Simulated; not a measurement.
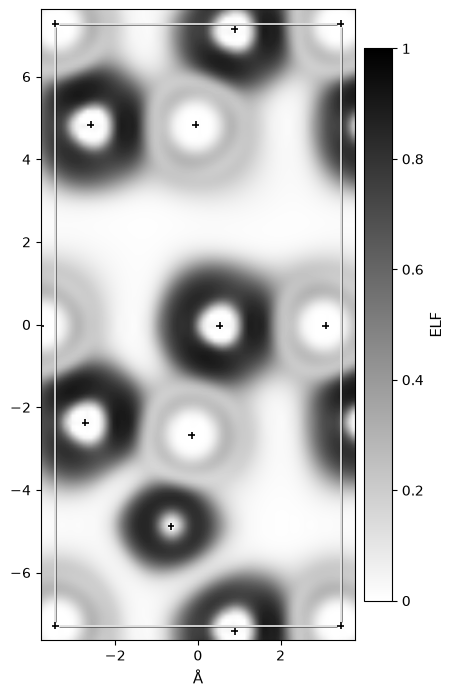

The electron localisation function on a plane through atoms (crosses mark nuclei in the plane).

Theory: DFT PBE, scalar-relativistic, plane waves, PAW.

Candidates:
A. In$_{8}$P$_{8}$N (cell charge −1, with a compensating background) (cell with a defect), a = 6.91 Å, b = 8.41 Å, c = 8.41 Å, α = 120.00°, β = 90.00°, γ = 90.00°. 
B. ZrS, a = 5.23 Å, b = 5.23 Å, c = 5.23 Å, α = 90.00°, β = 90.00°, γ = 90.00°. Space group Fm-3m.
C. ZrSi, a = 3.77 Å, b = 9.96 Å, c = 3.77 Å, α = 90.00°, β = 90.00°, γ = 90.00°. Space group Cmcm.

Q: Which candidate gave the map?

A: Candidate A: In$_{8}$P$_{8}$N on the (011) plane of the calculation cell, which holds In, P and N. In–N (2.26 Å): the ELF peaks at about 0.85 in the valence shell of N, 0.6 Å from its nucleus, and is about 0.20 at the midpoint; no localised pair shows between them. In–P (2.50 Å): the ELF peaks at about 0.90 in the valence shell of P, 0.8 Å from its nucleus, and is about 0.50 at the midpoint.

Wall time of the runs: PBE cell relaxation (2 runs, 2 to 4 atoms), 16 s to 2 min each on one thread; PBE relaxation (17 atoms), 86 s on 4 threads. They ran on various Arm Neoverse and Intel Xeon processors. This isn't a like-for-like benchmark. The hosts were shared with other jobs. The program was a development build.
